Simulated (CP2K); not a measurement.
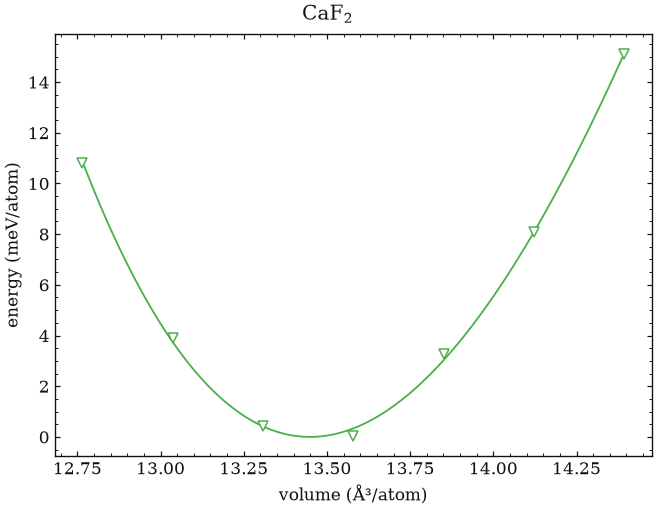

The plot gives the computed energy against volume for CaF₂, space group Fm-3m (No. 225).

The given structure:
```
Ca F
1.0
     3.86222    0.00000    0.00000
     1.93111    3.34478    0.00000
     1.93111    1.11493    3.15349
Ca F
1 2
Direct
  0.00000 0.00000 0.00000
  0.75000 0.75000 0.75000
  0.25000 0.25000 0.25000
```

How it was computed, with CP2K 2026.2: DFT in Gaussian orbitals with a plane-wave density, no spin polarisation; energies at scaled volumes of the given cell, shape and fractions fixed, counted from the fit's minimum, third-order Birch-Murnaghan fit. Level: PBEsol.

| setting | value |
| --- | --- |
| k mesh | 8×8×8 |
| occupations | Fermi–Dirac |
| smearing width | 0.05 eV |
| potentials | GTH PBE with UZH TZVP basis |
| density cutoff | 10200 eV |
| program settings | ngrids 4, basis sets Ca TZVP-MOLOPT-PBE-GTH-q10, basis sets F TZVP-MOLOPT-PBE-GTH-q7, cutoff ry 750 Ry, rel cutoff ry 60 Ry |

This calculation gives: equilibrium volume 13.45 Å³/atom and bulk modulus 87.4 GPa.

Now the level changes from PBEsol to PBE. How do these quantities change?

The equilibrium volume rises from 13.45 to 14.09 Å³/atom (+4.8 %) and the bulk modulus falls from 87.4 to 72.0 GPa (−18 %).

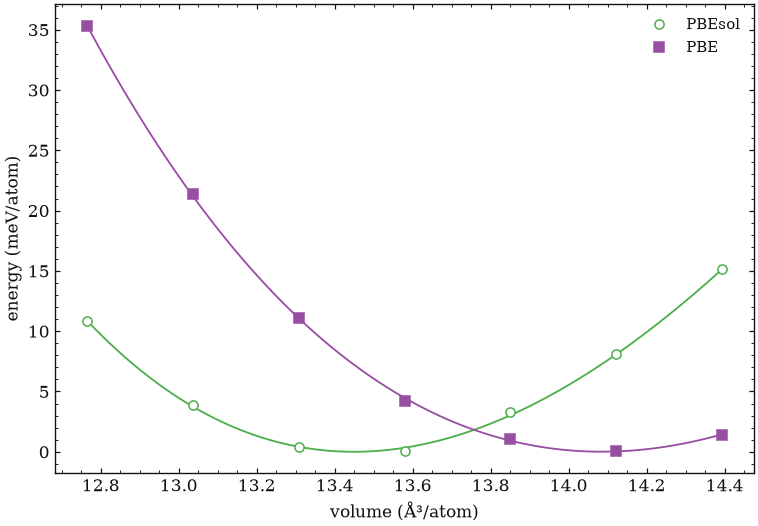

The two results together.

V0 and the bulk modulus come from third-order Birch–Murnaghan fits.

Wall time of the runs with 3 atoms in the input: PBE equation of state, 3.2 min on one thread of Arm Neoverse V2; PBEsol equation of state, 4.1 min on one thread of AMD EPYC 7R43 (Zen 3). The times give a sense of scale, and aren't a controlled comparison. The hosts were shared, so the times are rough.
